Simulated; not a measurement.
System: AlNi, space group Pm-3m (No. 221).

Starting cell:
```xyz
4
Lattice="-2.8622 0.0000 -2.8622 0.0000 -2.8622 -2.8622 -2.8622 -2.8622 0.0000" Properties=species:S:1:pos:R:3 pbc="T T T"
Al   -2.8622   -2.8622   -2.8622
Al    0.0000    0.0000    0.0000
Ni   -1.4311   -1.4311   -1.4311
Ni   -4.2932   -4.2932   -4.2932
```

Displacement pattern for amplitude 1 (x, y, z for each atom, in the order of the cell):
| atom | x | y | z |
| --- | --- | --- | --- |
| Al1 | 0.00 | 0.00 | 0.00 |
| Al2 | 0.00 | 0.00 | 0.00 |
| Ni3 | 0.00 | 0.00 | −1.00 |
| Ni4 | 0.00 | 0.00 | 1.00 |

Computed with an electronic-structure code: a normal mode of the cell frozen into a crystal at growing amplitude, by plane-wave density functional theory with PAW datasets, free energies less that of the undisturbed cell; scalar-relativistic. Level: PBEsol, no spin polarisation.

```
       setting                   value
   wave cutoff                  420 eV
        k mesh                18×18×18
   occupations                Gaussian
smearing width                 0.15 eV
       k shift  (0, 0, 0) (mesh steps)
         start                 relaxed
```

The points at mode amplitude −0.09, −0.03, 0.06 and 0.12 follow from computed ones by symmetry.

Describe the result: the energy change and force along the mode against mode amplitude. The mode amplitude takes the values −0.120, −0.090, −0.060, −0.030, 0.000, 0.015, 0.030, 0.045, 0.060, 0.075, 0.090, 0.105, 0.120 Å.

The energy rises on both sides of the starting structure, which is therefore the lowest of these points. The energy change is 95.8 meV/cell at mode amplitude −0.120 Å and 95.8 meV/cell at 0.120 Å; the lowest computed point is at mode amplitude 0.000 Å (0.0 meV/cell), and no other minimum shows. The force along the mode falls from 1.69 eV/Å at mode amplitude −0.120 Å to −1.69 eV/Å at 0.120 Å, and changes sign near 0.000 Å. The harmonic force constant k (E = k x²/2 near the start) is 12.5 eV/Å². The phonon wavenumber is 170 cm⁻¹.

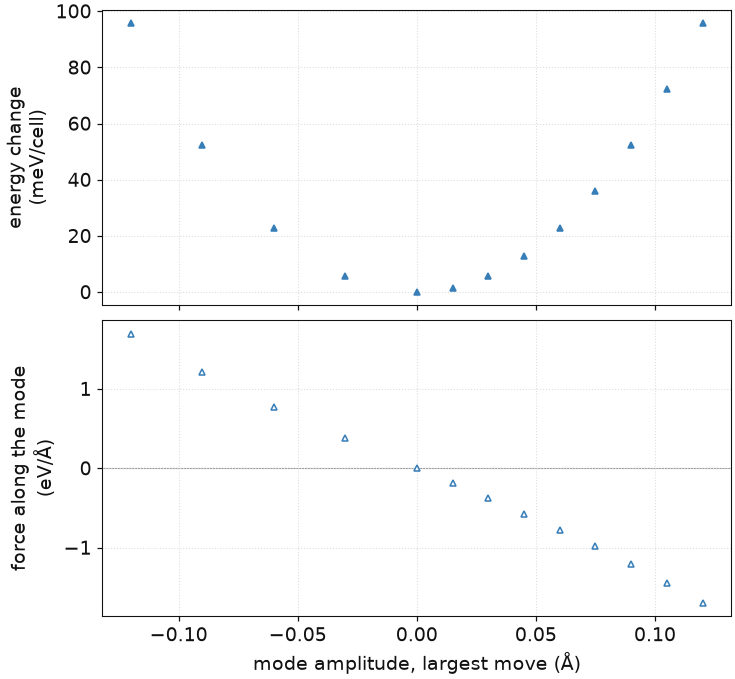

Caveats: no spin polarisation, a magnetic state may lie lower.

Timing: 9 of the runs behind this (PBEsol single point; inputs of 4 atoms) needed 6.4 to 16 s of wall time each (median 12 s), on 2 threads of Arm Neoverse V2. Launch command: `dft run input.yaml --threads 2 --pin off --max-ram 5120MiB --backend cpu --events-out ev --progress --plain --runs-dir out`. The hosts were shared, so the times are rough. The program was a development build.
